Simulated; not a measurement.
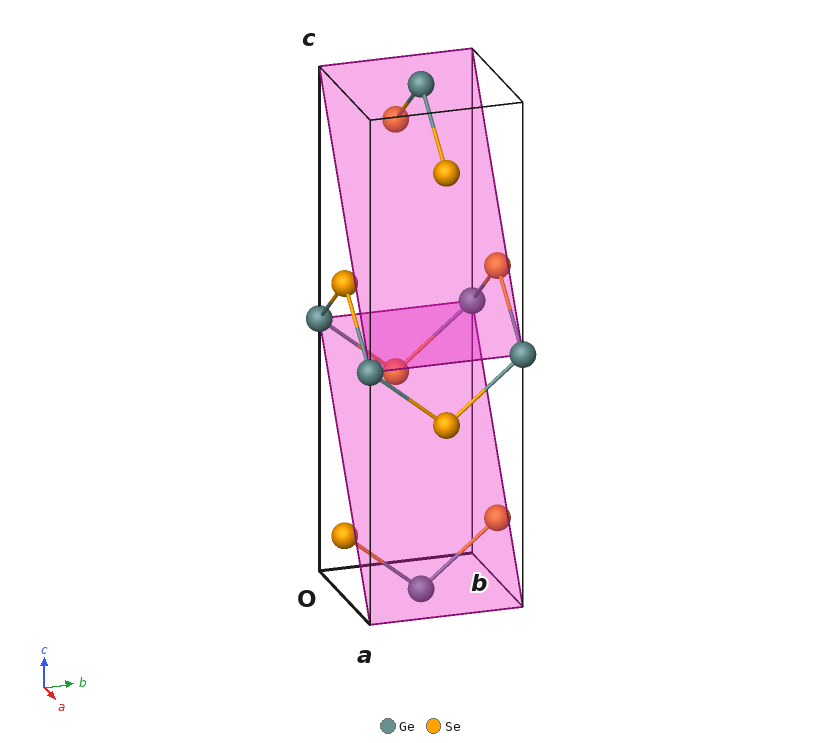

Every member of one family of equally spaced planes, hx + ky + lz = a whole number, that cuts the unit cell is shaded (one member passes through the origin O, touching the cell only at an edge or corner). Crystal: GeSe₂, the end point of a relaxation with DFT PBE, scalar-relativistic, plane waves, PAW; the starting structure was generated, so it need not be a known form of this composition. Geometry calculated from the standardised cell; symmetry tolerance 0.002 Å.

a = 3.725 Å, b = 3.725 Å, c = 12.475 Å, α = 90.00°, β = 90.00°, γ = 90.00°.

Question: What are the Miller indices?

Answer: (1 0 2); the opposite sign names the same planes. The member next to the origin meets the axes a at 1, b never, c at 1/2.

Question: What is the spacing?

Answer: d = 3.198 Å.

Question: Which atoms of the cell lie in these planes (within 0.03 Å)?

Answer: 1 of the 2 Ge.

Question: The space group is P4_2/nmc (No. 137, origin choice 1). How many reflections hkl are equivalent to this one (itself included), and does it occur?

Answer: 8 reflections are equivalent in the Laue class 4/mmm. The space group allows the reflection.

Run time: the PBE cell relaxation behind this (6 atoms in its input) took 12 min (wall time) on one thread of Arm Neoverse N1, with a peak memory of 0.73 GiB. Command: `dft run input.yaml --threads 1 --pin off --max-ram 2560MiB --backend cpu --events-out ev --progress --plain --runs-dir out`. The host was shared with other jobs. The program was a development build.
